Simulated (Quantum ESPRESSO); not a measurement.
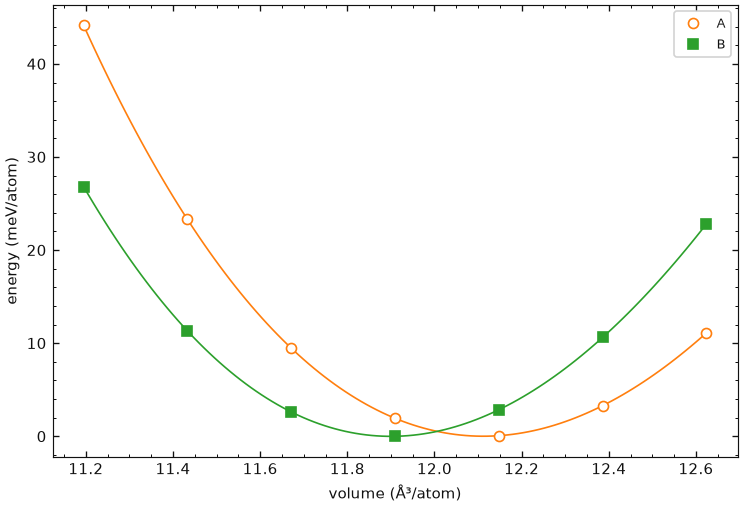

The figure compares two calculations of the energy against volume, each curve from its own zero. The first is for EuTiO₃, space group Pm-3m (No. 221).

The cell holds 5 atoms.

How it was computed, with Quantum ESPRESSO 7.5: plane-wave DFT, collinear spins; energies at scaled volumes of the given cell, shape and fractions fixed, counted from the fit's minimum, third-order Birch-Murnaghan fit. Level: PBE with D3(BJ), collinear spin.

- k mesh: 7×7×7
- occupations: Fermi–Dirac
- smearing width: 0.05 eV
- potentials: SSSP 1.3 efficiency PBE
- wave cutoff: 748.3 eV
- density cutoff: 5987 eV

In the second, the level changes from PBE with D3(BJ) to PBE.

**Which of A and B is the second calculation, and what did the change do?**

A. The equilibrium volume rises from 11.90 to 12.11 Å³/atom (+1.8 %) and the bulk modulus falls from 184 to 177 GPa (−3.8 %).

V0 and the bulk modulus come from third-order Birch–Murnaghan fits.

Timing: 16 timed runs behind this (inputs of 5 atoms) took 1.9 to 20 min of wall time each (median 2.5 min), on 2 MPI ranks of Arm Neoverse V1 or Arm Neoverse V2. The hosts were shared with other jobs, which can slow a run.
